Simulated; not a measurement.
System: IrPt, space group R-3m, 2 atoms in the primitive cell.

```cif
data_structure
_symmetry_space_group_name_H-M 'P 1'
_symmetry_Int_Tables_number 1
_cell_length_a 4.7783
_cell_length_b 4.7783
_cell_length_c 4.7783
_cell_angle_alpha 33.884
_cell_angle_beta 33.884
_cell_angle_gamma 33.884
_cell_volume 30.22
loop_
_atom_site_label
_atom_site_type_symbol
_atom_site_fract_x
_atom_site_fract_y
_atom_site_fract_z
_atom_site_occupancy
Pt1 Pt 0.50000 0.50000 0.50000 1
Ir1 Ir 0.00000 0.00000 0.00000 1
```

PBEsol, all-electron LAPW, inner shells corrected to Dirac's equation, no spin polarisation, no spin-orbit coupling, 11×11×11 k mesh, Fermi-Dirac smearing of 0.05 eV.

What does the calculation give for the electronic structure? The path is Γ–L–B1.

A metal: 2 bands cross the Fermi level along this path. Bands cross the Fermi level on every line of the path. At B1 the nearest levels lie 0.19 eV below and 0.32 eV above the Fermi level.

Spin-orbit coupling is left out, which matters for Pt and Ir. The cell is at −12 GPa in this functional. The cell comes from a database of computed structures, and whether it is the stable form of this composition wasn't checked. Bands are joined in order of energy, so crossings between the computed points show as kinks or gaps. In reduced coordinates of the cell that was run, L is (0.5, 0, 0) and B1 is (0.5, 0.188, −0.188).

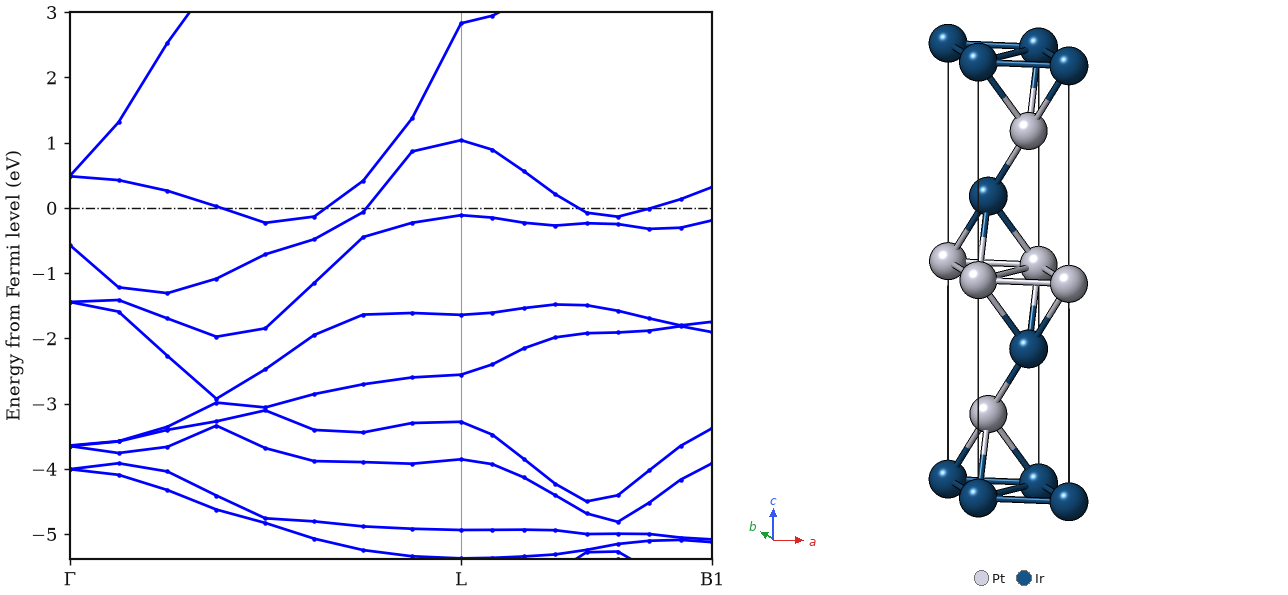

Band structure, beside the structure. Energies are counted from the Fermi level.

Timing: the PBEsol band structure behind this (2 atoms in its input) took 3.5 min (wall time) on one thread of Intel Xeon at 2.5 GHz (Skylake/Cascade Lake), with a peak memory of 0.77 GiB. The command was `dft run input.yaml --threads 1 --pin off --max-ram 3072MiB --backend cpu --events-out ev --progress --plain --runs-dir out`. The host was shared, so the time is rough. The program was a development build.
